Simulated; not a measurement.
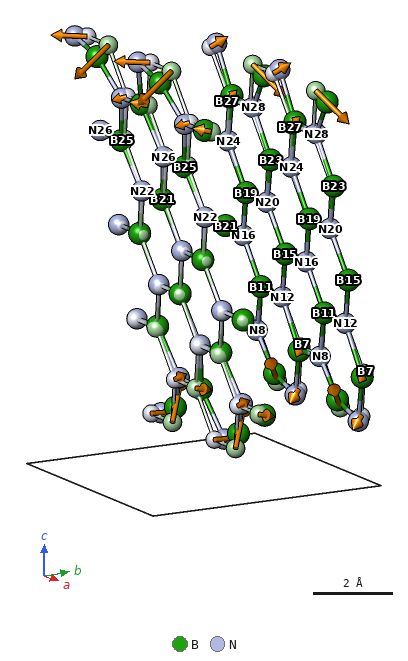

A relaxation of a slab of composition BN (cut from the P6_3/mmc phase). The starting structure is drawn faded, the final one solid; orange arrows show the displacements, magnified 3 times.

Style: ball-and-stick. Shown: the 2 × 1 repeat of the cell, outlined in the plane, without the vacuum (origin shifted), slightly off an axis.

Case: (1 1 1) slab, atoms relaxed. The slab is the (1 1 1) face of BN.

Level of theory: DFT PBEsol, scalar-relativistic, plane waves, PAW. Set-up: plane-wave cutoff 420 eV; k-point mesh 7 × 4 × 1; occupations gaussian; smearing width 0.05 eV; no spin polarisation; dipole correction; atoms relaxed in a fixed cell; force threshold 0.02 eV/Å; at most 60 steps.

### Which element moves most?

Boron: up to 0.48 Å, against 0.32 Å for nitrogen.

### What happened in the run?

The largest moves relative to the layer's centre, 0.48 Å, are those of B atoms. By element the largest moves are B 0.48 Å, N 0.32 Å. The cell doesn't change. Some distances before and after: B–B 2.504 → 2.115 Å, B–N 1.446 → 1.302 Å, B–N 1.446 → 1.381 Å, B–N 1.446 → 1.482 Å. Bond angles that change, for instance: N–B–N 120.0° → 150.9°, B–N–B 120.0° → 101.5°, B–N–B 120.0° → 104.9°. Over 8 geometry steps the energy falls by 5.262 eV per cell of the calculation. The largest force component goes from 6.4 to 0.013 eV/Å. The run took 8.8 min on 4 threads of Intel(R) Xeon(R) Processor @ 2.70GHz (shared host), peak memory 2.3 GiB.
